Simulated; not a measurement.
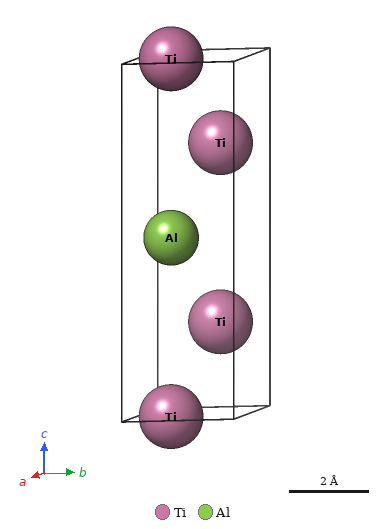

An orthographic spheres-only view of the structure, slightly off an axis. The lines enclose the conventional unit cell; boundary atoms appear with their images. Cell: a = 2.93 Å, b = 2.93 Å, c = 9.23 Å, α = 90.00°, β = 90.00°, γ = 120.00°.

Origin of the cell: a structure listed in the Materials Project. Earlier steps of the study may have refined or changed the cell and positions. The program was used for an electronic-structure calculation on it.

### Give a description of the structure.

It has the composition Ti3Al. The structure has P-6m2 (No. 187) symmetry and a primitive hexagonal lattice. One cell contains 3 Ti, 1 Al, 4 atoms in all.

The numbers come from DFT PBE, scalar-relativistic, plane waves, PAW, using a 420 eV plane-wave basis, k-mesh 18×18×6, Gaussian smearing of 0.1 eV, no spin polarisation.

### Is it conducting or gapped at this level?

No gap: in this calculation bands cross the Fermi level.

### What charge does Bader's analysis assign to each element?

Ti +0.03 to +0.29 e; Al -0.58 e.

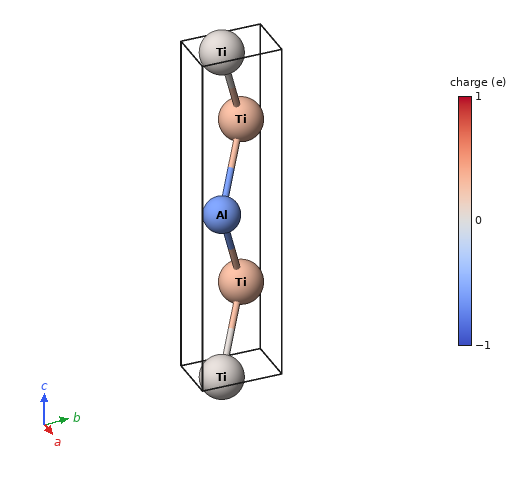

The atoms coloured by those charges. The run's cell of 4 atoms is drawn.

### Does the calculation find this structure at rest?

Yes. All forces vanish to within 0.01 eV/Å. The pressure is 0.0 GPa, close to zero.

Run time: the PBE single point behind this (4 atoms in its input) needed 46 s of wall time on one thread of Intel Xeon Platinum 8559C (Emerald Rapids), with a peak memory of 0.64 GiB. The command was `dft run input.yaml --threads 1 --pin off --max-ram 2560MiB --backend cpu --events-out ev --progress --plain --runs-dir out`. The host was shared with other jobs. The program was a development build.
